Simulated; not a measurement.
**Run report: HfSn$_{15}$O$_{16}$ (charge −1), geometry relaxation (part 4 of 4)**

HfSn$_{15}$O$_{16}$ (defect cell, 32 atoms in the cell, total charge −1); DFT PBE, scalar-relativistic, plane waves, PAW, spin-polarised; cutoff 420 eV, 3×3×3 k-mesh, Gaussian smearing of 0.02 eV, collinear spins. The structure derives from a Materials Project entry. It belongs to a series of runs on one base structure; here: Hf on a Sn site (c), charge -1, atoms relaxed at the host's cell.

### Trajectory as extended XYZ (Å, eV, eV/Å), 5 frames, from step=1 to step=5
```
32
Lattice="-7.7365 0.0000 5.0662 7.7365 0.0000 5.0662 0.0000 7.7365 -5.0662" Properties=species:S:1:pos:R:3:forces:R:3 step=1 energy=-115156.17219
Hf   -3.8579    1.9432    5.8508    0.0695  -0.1167   0.0663
Sn   -3.8641    5.7872    1.1854    0.0202   0.0196   0.2700
Sn   -0.0126    1.9365    1.1850    0.0001   0.0114   0.2883
Sn    0.0215    1.9352    6.2523   -0.0227  -0.0045   0.2422
Sn    0.0047    5.8035    1.1742   -0.0109   0.0066   0.2662
Sn    0.0050    5.8054    6.2411   -0.0087  -0.0097   0.2781
Sn    3.8728    1.9355    6.2476    0.0040   0.0012   0.2844
Sn    3.8737    5.8213    1.1852    0.0109   0.0090   0.2915
Sn   -1.9867    3.8138   -1.2101   -0.0279  -0.0181  -0.3441
Sn    5.7505    0.0586    3.8558   -0.0333   0.0232  -0.3456
Sn    1.9941    3.8135    3.8573    0.0283  -0.0287  -0.3474
Sn    1.8696    3.9388   -1.1682   -0.0230   0.0238  -0.2587
Sn   -5.8667   -0.0673    3.8981    0.0120  -0.0142  -0.2435
Sn    1.9944    0.0577    3.8565    0.0232   0.0256  -0.3371
Sn   -1.8595    3.9400    3.8988    0.0316   0.0165  -0.2962
Sn   -1.8601   -0.0677    3.8983    0.0108  -0.0181  -0.2940
O    -1.9496    1.9292    5.0738   -0.0224   0.0530   0.1301
O    -1.9379    5.8086    0.0190    0.0245   0.0063   0.0382
O     1.9734    1.9515    0.0377   -0.0512  -0.0798   0.0410
O     1.9395    1.9356    5.0778   -0.0149  -0.0006   0.0184
O     1.9467    5.7985    0.0186    0.0042  -0.0526   0.0158
O    -5.7910    5.8081    0.0175    0.0067   0.0613   0.0113
O    -1.9316    1.9358    0.0110    0.0120  -0.0006   0.0128
O     5.8009    5.8017    0.0185    0.0184  -0.0133   0.0325
O    -0.0001    3.8625    5.0868   -0.0353   0.0088   0.0252
O     0.0014    0.0078    5.0842   -0.0179  -0.0158   0.0303
O     3.8866    3.8469    0.0382   -0.0041   0.0585   0.0171
O    -3.8643    3.8686    0.0115   -0.0032   0.0075   0.0113
O     3.8723    0.0030    5.0770   -0.0025  -0.0077   0.0078
O    -3.8485    0.0280    5.0993   -0.1065   0.0255   0.0600
O     0.0075    3.8629    0.0173    0.0405   0.0040   0.0139
O     0.0101    0.0107    0.0183    0.0675   0.0188   0.0144
32
Lattice="-7.7365 0.0000 5.0662 7.7365 0.0000 5.0662 0.0000 7.7365 -5.0662" Properties=species:S:1:pos:R:3:forces:R:3 step=2 energy=-115156.19269
Hf   -3.8650    1.9384    5.8543    0.0286  -0.0199  -0.0684
Sn   -3.8610    5.7807    1.2176   -0.0115  -0.0076  -0.2464
Sn   -0.0241    1.9375    1.2240    0.0140  -0.0130  -0.2858
Sn    0.0281    1.9366    6.2806    0.0046   0.0046  -0.2390
Sn    0.0079    5.8017    1.2117   -0.0017   0.0013  -0.2505
Sn    0.0103    5.8094    6.2761   -0.0021   0.0020  -0.2543
Sn    3.8735    1.9362    6.2685    0.0010   0.0023  -0.2243
Sn    3.8795    5.8297    1.2191   -0.0049  -0.0024  -0.2562
Sn   -1.9903    3.8113   -1.2555   -0.0310  -0.0363   0.2003
Sn    5.7488    0.0650    3.8104   -0.0325   0.0334   0.1988
Sn    1.9997    3.8100    3.8111    0.0389  -0.0330   0.1956
Sn    1.8621    3.9363   -1.1884   -0.0428   0.0691   0.2198
Sn   -5.8739   -0.0764    3.8632   -0.0457  -0.0329   0.2838
Sn    1.9982    0.0583    3.8156    0.0383   0.0325   0.1858
Sn   -1.8513    3.9497    3.8735    0.0434   0.0516   0.2235
Sn   -1.8620   -0.0687    3.8837    0.0770  -0.0699   0.1620
O    -1.9488    1.9383    5.0923   -0.0773  -0.0430   0.0307
O    -1.9326    5.8056    0.0273   -0.0274   0.0613   0.0273
O     1.9585    1.9370    0.0448    0.0931   0.0427  -0.0166
O     1.9403    1.9357    5.0677   -0.0131  -0.0014   0.0059
O     1.9500    5.7925    0.0250   -0.0141  -0.0306   0.0220
O    -5.7876    5.8105    0.0185   -0.0193   0.0361   0.0084
O    -1.9314    1.9375    0.0016    0.0029  -0.0109   0.0079
O     5.8078    5.8075    0.0242   -0.0101  -0.0476   0.0180
O     0.0029    3.8675    5.0911   -0.0484  -0.0139   0.0129
O     0.0019    0.0044    5.0914   -0.0411   0.0145   0.0239
O     3.8872    3.8523    0.0448   -0.0354  -0.0661  -0.0241
O    -3.8636    3.8690    0.0016   -0.0029   0.0056   0.0014
O     3.8745    0.0037    5.0674   -0.0112  -0.0101   0.0061
O    -3.8662    0.0203    5.1058    0.0387   0.1011  -0.0075
O     0.0053    3.8619    0.0243    0.0629  -0.0004   0.0225
O     0.0149    0.0152    0.0214    0.0292  -0.0193   0.0163
32
Lattice="-7.7365 0.0000 5.0662 7.7365 0.0000 5.0662 0.0000 7.7365 -5.0662" Properties=species:S:1:pos:R:3:forces:R:3 step=3 energy=-115156.22011
Hf   -3.8602    1.9394    5.8586    0.0346  -0.0342  -0.0107
Sn   -3.8629    5.7856    1.2022    0.0041  -0.0034  -0.0173
Sn   -0.0166    1.9373    1.2036    0.0034  -0.0021  -0.0230
Sn    0.0254    1.9354    6.2689   -0.0037  -0.0009  -0.0328
Sn    0.0055    5.8039    1.1955   -0.0009   0.0042  -0.0249
Sn    0.0068    5.8061    6.2613   -0.0035  -0.0019  -0.0236
Sn    3.8732    1.9359    6.2581   -0.0012   0.0001  -0.0024
Sn    3.8759    5.8248    1.2030   -0.0005   0.0034  -0.0200
Sn   -1.9902    3.8112   -1.2379   -0.0302  -0.0277  -0.0246
Sn    5.7470    0.0629    3.8273   -0.0310   0.0280  -0.0234
Sn    1.9988    3.8094    3.8279    0.0307  -0.0306  -0.0219
Sn    1.8636    3.9413   -1.1804   -0.0162   0.0337   0.0262
Sn   -5.8710   -0.0729    3.8827   -0.0158  -0.0159   0.0365
Sn    1.9979    0.0602    3.8287    0.0297   0.0285  -0.0180
Sn   -1.8537    3.9449    3.8859    0.0261   0.0299   0.0087
Sn   -1.8579   -0.0696    3.8875    0.0381  -0.0352  -0.0039
O    -1.9504    1.9324    5.0901   -0.0229   0.0117   0.0502
O    -1.9353    5.8085    0.0244   -0.0042   0.0346   0.0184
O     1.9694    1.9450    0.0420   -0.0162  -0.0266   0.0017
O     1.9391    1.9352    5.0716   -0.0042   0.0029   0.0021
O     1.9471    5.7965    0.0228    0.0044  -0.0437   0.0121
O    -5.7905    5.8090    0.0191    0.0045   0.0491   0.0105
O    -1.9309    1.9361    0.0051    0.0057  -0.0002   0.0024
O     5.8043    5.8038    0.0227    0.0007  -0.0338   0.0169
O     0.0014    3.8639    5.0903   -0.0434  -0.0009   0.0150
O     0.0023    0.0064    5.0886   -0.0360   0.0002   0.0171
O     3.8850    3.8472    0.0419   -0.0072   0.0118  -0.0072
O    -3.8643    3.8697    0.0056    0.0014   0.0022  -0.0006
O     3.8722    0.0026    5.0709    0.0022  -0.0057  -0.0004
O    -3.8572    0.0272    5.1036   -0.0382   0.0219   0.0135
O     0.0075    3.8641    0.0218    0.0410  -0.0095   0.0110
O     0.0125    0.0117    0.0213    0.0489   0.0104   0.0131
32
Lattice="-7.7365 0.0000 5.0662 7.7365 0.0000 5.0662 0.0000 7.7365 -5.0662" Properties=species:S:1:pos:R:3:forces:R:3 step=4 energy=-115156.22155
Hf   -3.8610    1.9386    5.8599    0.0289  -0.0234  -0.0002
Sn   -3.8629    5.7855    1.2014    0.0016  -0.0008  -0.0092
Sn   -0.0164    1.9370    1.2031    0.0064  -0.0021  -0.0165
Sn    0.0254    1.9356    6.2673   -0.0063   0.0001  -0.0154
Sn    0.0056    5.8036    1.1938   -0.0005   0.0028  -0.0079
Sn    0.0069    5.8065    6.2598   -0.0020  -0.0013  -0.0109
Sn    3.8735    1.9359    6.2581   -0.0002   0.0008   0.0069
Sn    3.8763    5.8246    1.2018   -0.0007   0.0002  -0.0095
Sn   -1.9916    3.8095   -1.2396   -0.0263  -0.0259  -0.0233
Sn    5.7458    0.0647    3.8256   -0.0268   0.0253  -0.0224
Sn    2.0007    3.8082    3.8266    0.0273  -0.0265  -0.0236
Sn    1.8633    3.9417   -1.1790   -0.0095   0.0247   0.0152
Sn   -5.8719   -0.0734    3.8834   -0.0086  -0.0079   0.0276
Sn    2.0000    0.0618    3.8280    0.0262   0.0250  -0.0237
Sn   -1.8531    3.9460    3.8866    0.0179   0.0223   0.0070
Sn   -1.8572   -0.0703    3.8884    0.0302  -0.0281  -0.0049
O    -1.9518    1.9331    5.0938   -0.0099   0.0023   0.0359
O    -1.9357    5.8090    0.0250   -0.0033   0.0328   0.0116
O     1.9688    1.9431    0.0423   -0.0139  -0.0116  -0.0004
O     1.9396    1.9357    5.0716   -0.0054   0.0008  -0.0024
O     1.9477    5.7953    0.0233    0.0020  -0.0324   0.0099
O    -5.7900    5.8106    0.0194    0.0013   0.0315   0.0093
O    -1.9306    1.9361    0.0050    0.0039  -0.0007  -0.0017
O     5.8044    5.8036    0.0230   -0.0003  -0.0296   0.0108
O     0.0003    3.8642    5.0907   -0.0330  -0.0021   0.0106
O     0.0017    0.0065    5.0891   -0.0304   0.0016   0.0114
O     3.8847    3.8465    0.0418   -0.0117   0.0112  -0.0067
O    -3.8640    3.8695    0.0056   -0.0005   0.0037  -0.0035
O     3.8729    0.0027    5.0708   -0.0018  -0.0054  -0.0033
O    -3.8597    0.0278    5.1042   -0.0208   0.0122   0.0091
O     0.0084    3.8631    0.0221    0.0328  -0.0036   0.0091
O     0.0138    0.0125    0.0216    0.0333   0.0040   0.0112
32
Lattice="-7.7365 0.0000 5.0662 7.7365 0.0000 5.0662 0.0000 7.7365 -5.0662" Properties=species:S:1:pos:R:3:forces:R:3 step=5 energy=-115156.22463
Hf   -3.8614    1.9365    5.8726    0.0000   0.0001   0.0044
Sn   -3.8628    5.7860    1.1991   -0.0001  -0.0026  -0.0041
Sn   -0.0130    1.9372    1.1991   -0.0028   0.0001  -0.0041
Sn    0.0248    1.9358    6.2655    0.0034   0.0000  -0.0045
Sn    0.0062    5.8043    1.1897   -0.0006  -0.0006   0.0041
Sn    0.0063    5.8054    6.2562   -0.0010   0.0004   0.0021
Sn    3.8737    1.9367    6.2602    0.0002  -0.0008  -0.0086
Sn    3.8752    5.8234    1.1989    0.0004   0.0035  -0.0026
Sn   -2.0005    3.7990   -1.2500    0.0013   0.0008  -0.0030
Sn    5.7362    0.0747    3.8162    0.0020  -0.0016  -0.0035
Sn    2.0113    3.7989    3.8164   -0.0008   0.0013  -0.0037
Sn    1.8640    3.9454   -1.1746   -0.0028   0.0037   0.0039
Sn   -5.8718   -0.0734    3.8916   -0.0029  -0.0030   0.0038
Sn    2.0117    0.0735    3.8165   -0.0009  -0.0008  -0.0046
Sn   -1.8523    3.9472    3.8918    0.0034   0.0035   0.0029
Sn   -1.8517   -0.0733    3.8916    0.0032  -0.0041   0.0035
O    -1.9554    1.9324    5.1101    0.0040   0.0001   0.0013
O    -1.9375    5.8143    0.0252   -0.0004   0.0052   0.0000
O     1.9690    1.9408    0.0450   -0.0039  -0.0007  -0.0001
O     1.9412    1.9367    5.0671    0.0006   0.0000   0.0037
O     1.9498    5.7937    0.0252   -0.0003  -0.0041  -0.0003
O    -5.7890    5.8122    0.0232   -0.0001   0.0032   0.0004
O    -1.9304    1.9363    0.0017   -0.0009   0.0003   0.0021
O     5.8013    5.7989    0.0231    0.0001  -0.0041   0.0007
O    -0.0040    3.8616    5.0920   -0.0043   0.0002   0.0002
O    -0.0004    0.0091    5.0897   -0.0035  -0.0001   0.0003
O     3.8795    3.8424    0.0444   -0.0010   0.0049  -0.0003
O    -3.8627    3.8692    0.0015    0.0006  -0.0005   0.0019
O     3.8734    0.0038    5.0676    0.0001   0.0010   0.0027
O    -3.8653    0.0306    5.1106   -0.0007  -0.0053   0.0001
O     0.0125    3.8626    0.0228    0.0035   0.0006   0.0004
O     0.0162    0.0127    0.0247    0.0044  -0.0006   0.0010
```

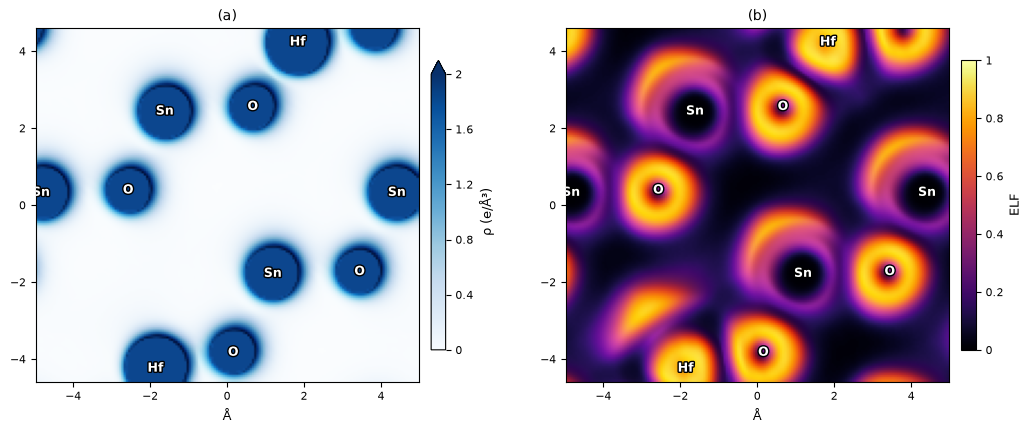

Figure 1. (a) valence charge density (pseudo); (b) ELF on the (11̄0) plane of the calculation cell. The section cuts through Hf, Sn and O sites. Hf–O (2.05 Å): the density is about 0.85 e/Å³ at the midpoint; the ELF peaks at about 0.85 in the valence shell of O, 0.6 Å from its nucleus, and drops to about 0.20 between the two atoms (a polar contact without a shared pair, in a metal). Sn–O (2.26 Å): ρ at the midpoint is about 0.44 e/Å³; the ELF is about 0.20 at the midpoint; no shared pair; the contact is polar. Sn–O (2.29 Å): ρ is about 0.4 e/Å³ halfway; the ELF peaks at about 0.85 in the valence shell of O, 0.6 Å from its nucleus, and drops to about 0.15 between the two atoms; a polar contact without a shared pair, in a metal. Away from the nuclei the density in this plane falls to 0.01 e/Å³ at its lowest. The strong features right at Hf lie inside the PAW spheres (semicore, d or f shells) and say nothing about bonding. The plotted fields are those of the smooth pseudo-waves, so they aren't physical inside the PAW spheres.

### Key numbers

```json
{"quantity": "outcome", "value": "converged"}
{"quantity": "electrons treated", "value": "333"}
{"quantity": "free energy", "value": "−115156.2246 eV"}
{"quantity": "Fermi energy", "value": "10.085 eV"}
{"quantity": "gap on the k-point mesh", "value": "none (metallic)"}
{"quantity": "net moment of the cell", "value": "0.00 μB"}
{"quantity": "integrated absolute moment", "value": "0.00 μB"}
{"quantity": "final volume", "value": "606.47 Å³"}
{"quantity": "largest force (length of the vector) at the end", "value": "0.009 eV/Å"}
{"quantity": "wall time", "value": "16 min (CPU time 61 min)"}
{"quantity": "peak memory", "value": "4.1 GiB"}
```

### Remarks

The program warns: starting moments were lost or changed. The cell is charged and computed with a neutralising background, so its energy and pressure depend on the cell and aren't those of a real crystal. Spin–orbit coupling is left out, which matters for Hf.
